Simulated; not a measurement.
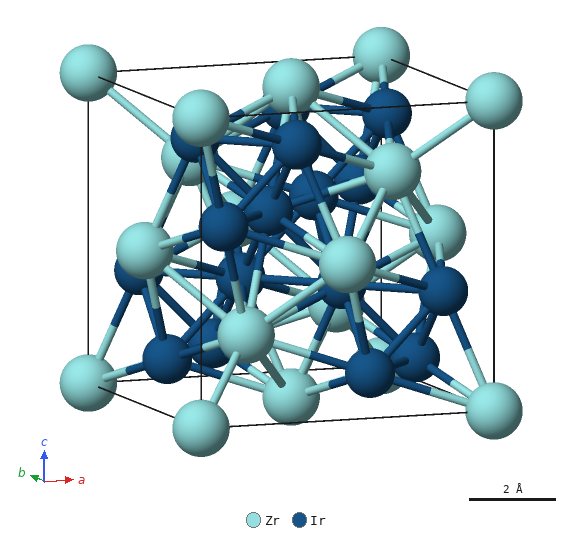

Figure: ball-and-stick view slightly off an axis. Atoms at the boundary of the conventional unit cell (the box) are drawn once for each face, edge or corner they touch. Cell: a = 7.385 Å, b = 7.385 Å, c = 7.385 Å, α = 90.00°, β = 90.00°, γ = 90.00°.

Describe the crystal.

- The structure is one of ZrIr2.
- Space group: Fd-3m (No. 227). Lattice: face-centred cubic.
- Type of structure: cubic Laves phase (C15, MgCu₂ type).
- The cell comprises 8 formula units: 8 Zr, 16 Ir.
- The neighbours of Zr are twelve Ir and four Zr (about 3.1 Å to Ir, 3.2 Å to Zr). Ir bonds to six Zr and six Ir (about 3.1 Å to Zr, 2.6 Å to Ir).
- The bonds build a three-dimensional framework.

The initial geometry was a structure as deposited in the Crystallography Open Database. Relaxation method: DFT r2SCAN, scalar-relativistic, plane waves, PAW.

Run time: a run of the r2SCAN cell relaxation behind this (6 atoms in its input) needed 90 s (wall time) on one thread of Arm Neoverse V2, with a peak memory of 0.75 GiB. The host was shared, and the program was a development build.
